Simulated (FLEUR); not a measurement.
## Energy of NbB₂ along an even scaling of the cell

System: NbB₂ (3 atoms in the cell).
Method: Kohn-Sham DFT of a periodic cell, PBE, all-electron, no spin polarisation (FLEUR MaX-R8.1 (later development tree)).

The 7 runs differ only in the geometry, by an even scaling of the cell at fixed fractional positions. The structure derives from an entry of the Crystallography Open Database.

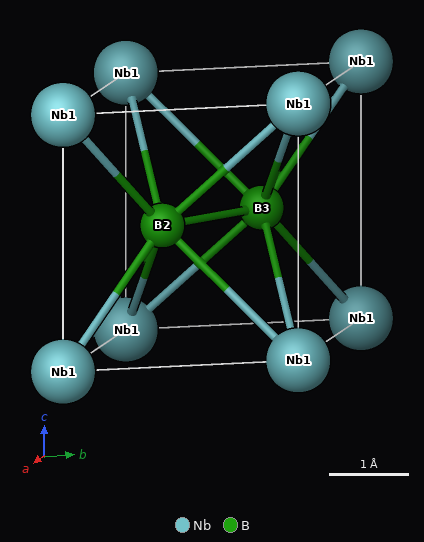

Figure 1. The structure of run 4 (ball-and-stick view of the cell of the calculation, seen slightly off an axis; atoms are numbered from 1 in the order of the input).

**Input of run 4**
```
<?xml version="1.0" encoding="UTF-8" standalone="no"?>
<fleurInput fleurInputVersion="0.39">
   <comment>
      NbB2                                                                                                
   </comment>
   <calculationSetup>
      <cutoffs Kmax="4.77" Gmax="14.8" GmaxXC="14.8" numbands="0"/>
      <scfLoop itmax="60" minDistance="0.00001" maxIterBroyd="15" imix="Anderson" alpha="0.05" precondParam="0.0" spinf="2.0" sdNocoIR="T"/>
      <coreElectrons ctail="T" frcor="F" kcrel="0" coretail_lmax="0"/>
      <xcFunctional name="pbe" relativisticCorrections="F"/>
      <magnetism jspins="1"/>
      <soc l_soc="F" theta="0.0" phi="0.0" spav="F"/>
      <expertModes spex="0" secvar="F"/>
      <geometryOptimization l_f="T" forcealpha="1.0" forcemix="BFGS" epsdisp="0.0005" epsforce="0.0002"/>
      <ldaU l_linMix="F" mixParam="0.05" spinf="1.0"/>
   </calculationSetup>
   <cell>
      <bzIntegration valenceElectrons="19.0" mode="hist" fermiSmearingEnergy="0.00183747">
         <kPointListSelection listName="default-1"/>
         <!-- k-points included here -->
         <xi:include xmlns:xi="http://www.w3.org/2001/XInclude" href="kpts.xml"> </xi:include>
      </bzIntegration>
      <!-- symmetry operations included here -->
      <xi:include xmlns:xi="http://www.w3.org/2001/XInclude" href="sym.xml"> </xi:include>
      <bulkLattice scale="1.0">
         <bravaisMatrix>
            <row-1>    5.8316948205155992     0.0000000000000000     0.0000000000000000</row-1>
            <row-2>   -2.9158474102577996     5.0503958617247457     0.0000000000000000</row-2>
            <row-3>    0.0000000000000000     0.0000000000000000     6.2474345679275993</row-3>
         </bravaisMatrix>
      </bulkLattice>
   </cell>
   <atomSpecies>
      <species name="Niobium (Nb)" element="Nb" atomicNumber="41">
         <mtSphere radius="2.61" gridPoints="879" logIncrement="0.015"/>
         <atomicCutoffs lmax="11" lnonsphr="8"/>
         <electronConfig flipSpins="F">
            <coreConfig>(1s1/2) (2s1/2) (2p1/2) (2p3/2) (3s1/2) (3p1/2) (3p3/2) (3d3/2) (3d5/2)</coreConfig>
            <valenceConfig>(4s1/2) (4p1/2) (4p3/2) (5s1/2) (4d3/2) (4d5/2)</valenceConfig>
            <stateOccupation state="(5s1/2)" spinUp="0.500000" spinDown="0.500000"/>
            <stateOccupation state="(4d3/2)" spinUp="0.800000" spinDown="0.800000"/>
            <stateOccupation state="(4d5/2)" spinUp="1.200000" spinDown="1.200000"/>
         </electronConfig>
         <energyParameters s="5" p="5" d="4" f="4"/>
         <lo type="SCLO" l="0" n="4" eDeriv="0"/>
         <lo type="SCLO" l="1" n="4" eDeriv="0"/>
         <lo type="SCLO" l="1" n="4" eDeriv="1"/>
         <lo type="SCLO" l="2" n="4" eDeriv="2"/>
         <lo type="SCLO" l="3" n="4" eDeriv="2"/>
      </species>
      <species name="Boron (B)" element="B" atomicNumber="5">
         <mtSphere radius="1.51" gridPoints="517" logIncrement="0.02"/>
         <atomicCutoffs lmax="8" lnonsphr="6"/>
         <electronConfig flipSpins="F">
            <coreConfig>(1s1/2)</coreConfig>
            <valenceConfig>(2s1/2) (2p1/2) (2p3/2)</valenceConfig>
            <stateOccupation state="(2p1/2)" spinUp="0.166667" spinDown="0.166667"/>
            <stateOccupation state="(2p3/2)" spinUp="0.333333" spinDown="0.333333"/>
         </electronConfig>
         <energyParameters s="2" p="2" d="3" f="4"/>
         <lo type="SCLO" l="0" n="2" eDeriv="2"/>
         <lo type="SCLO" l="1" n="2" eDeriv="2"/>
         <lo type="SCLO" l="2" n="3" eDeriv="2"/>
      </species>
   </atomSpecies>
   <atomGroups>
      <atomGroup species="Niobium (Nb)">
         <relPos label="                   1">.0000000000 .0000000000 .0000000000</relPos>
         <force calculate="T" relaxXYZ="TTT"/>
      </atomGroup>
      <atomGroup species="Boron (B)">
         <relPos label="                   2">-1.000/3.000 1.000/3.000 1.000/2.000</relPos>
         <relPos label="                   3">1.000/3.000 -1.000/3.000 1.000/2.000</relPos>
         <force calculate="T" relaxXYZ="TTT"/>
      </atomGroup>
   </atomGroups>
   <output dos="F" band="F" slice="F">
      <checks vchk="F" cdinf="F"/>
      <bandDOS minEnergy="-.5*Htr" maxEnergy="0.5*Htr" sigma="0.015" storeEVData="T"/>
      <vacuumDOS vacdos="F" integ="F" star="F" nstars="0" locx1="0.0" locy1="0.0" locx2="0.0" locy2="0.0" nstm="0" tworkf="0.0"/>
      <unfoldingBand unfoldBand="F" supercellX="1" supercellY="1" supercellZ="1"/>
      <plotting iplot="0" polar="F">
         <plot TwoD="T" vec1="  1.0  0.0  0.0" vec2="  0.0  1.0  0.0" vec3="  0.0  0.0  1.0" zero="  0.0  0.0  0.0" file="plot"/>
      </plotting>
      <chargeDensitySlicing numkpt="0" minEigenval="0.0" maxEigenval="0.0" nnne="0" pallst="F"/>
      <specialOutput eonly="F"/>
      <moessbauerParams electricFieldGradient="T" isomerShift="T" coreHyperfine="T" valenceHyperfine="T"/>
      <magneticCircularDichroism mcd="F" energyLo="-10.0" energyUp="0.0"/>
   </output>
  <!-- We include the file relax.xml here to enable relaxations (see documentation) -->
  <xi:include xmlns:xi="http://www.w3.org/2001/XInclude" href="relax.xml"> <xi:fallback/> </xi:include>
</fleurInput>
```

Command:
```bash
inpgen -f crystal.txt -profile fastHighL; fleur_MPI
```

Run 2 has the same physical settings and fractional positions; its lattice vectors (Å) are:
```
   3.044292    0.000000    0.000000
  -1.522146    2.636434    0.000000
   0.000000    0.000000    3.261319
```

**Results, with one run withheld**

```tsv
run	volume per atom (Å³)	free energy per atom, from the lowest run given (meV)
1	8.543	61.13
2	8.725	?
3	8.907	14.81
4	9.089	3.85
5	9.271	0.00
6	9.452	2.60
7	9.634	11.06
```

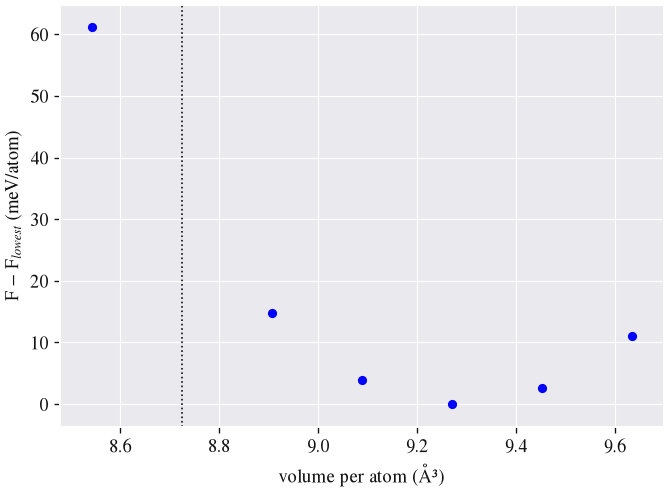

Figure 2. Free energy per atom of the runs given; the dotted line marks run 2.

What should run 2 give?

A cubic polynomial in V^(−2/3) (the Birch–Murnaghan form), fitted to the 6 runs given, misses them by under 0.01 meV per atom. With x = V^(−2/3) − 0.22880 Å⁻², it reads F = 2.1611 + 1785.3 x + 3.6606e+05 x² − 43210 x³ (meV per atom). At run 2 it gives 33.64 meV per atom, and the run itself gives 33.62. The fit has its minimum at 9.285 Å³ per atom, where V d²F/dV² gives 288 GPa. Cell shape and fractional positions are held, so this is the stiffness under even scaling; the relaxed bulk modulus wasn't computed.

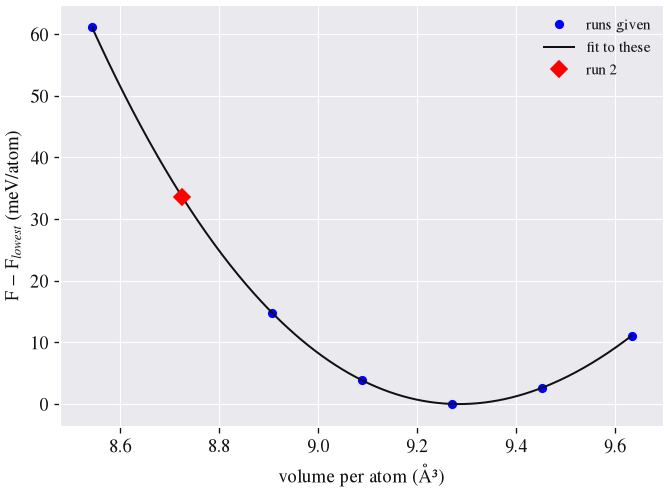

Figure 3. The fit and the withheld run.

**Output (run 2)**
```
Welcome to FLEUR        (www.flapw.de)
      MaX-Release 8.1          (www.max-centre.eu)

 ========== k-point set info ==========
 Selected k-point list: default-1
 k-point list type: mesh
 10 x 10 x 8
 Number of k points: 70

 ------------Calculation Setup---------------------------
 Number of MPI-tasks      :            1
 Number of PE/node        :            1
 Number of OMP-threads    :            1
 Most efficient MPI parallelization for:
           1           2           5           7          10          14          35          70
 Additional eigenvalue parallelization possible
 Number of basis functions:          444
 Approximate size of matrices (H+S) per k-point:         0.003 GB
 --------------------------------------------------------

 Iteration:     1   Distance:      25.40589838 me/bohr^3

 Iteration:     2   Distance:      21.90177118 me/bohr^3

 Iteration:     3   Distance:       7.86614504 me/bohr^3

 Iteration:     4   Distance:       6.88166836 me/bohr^3

 Iteration:     5   Distance:       1.64631078 me/bohr^3

 Iteration:     6   Distance:       1.68213709 me/bohr^3

 Iteration:     7   Distance:       0.18267300 me/bohr^3

 Iteration:     8   Distance:       0.15517751 me/bohr^3

 Iteration:     9   Distance:       0.01982878 me/bohr^3

 Iteration:    10   Distance:       0.00408939 me/bohr^3

 Iteration:    11   Distance:       0.00361074 me/bohr^3

 Iteration:    12   Distance:       0.00058158 me/bohr^3

 Iteration:    13   Distance:       0.00010155 me/bohr^3

 Iteration:    14   Distance:       0.00003574 me/bohr^3

 Iteration:    15   Distance:       0.00000140 me/bohr^3

 ********************************************************************
 Run finished successfully
 Stop message:
   all done
 ********************************************************************
```

Wall time of the runs with 3 atoms in the input: PBE equation of state (6 runs), 52 to 63 s each; PBE single point, 94 s. They ran on one thread of Arm Neoverse V1. Each time covers all that its run computed. The hosts were shared with other jobs, which can slow a run.
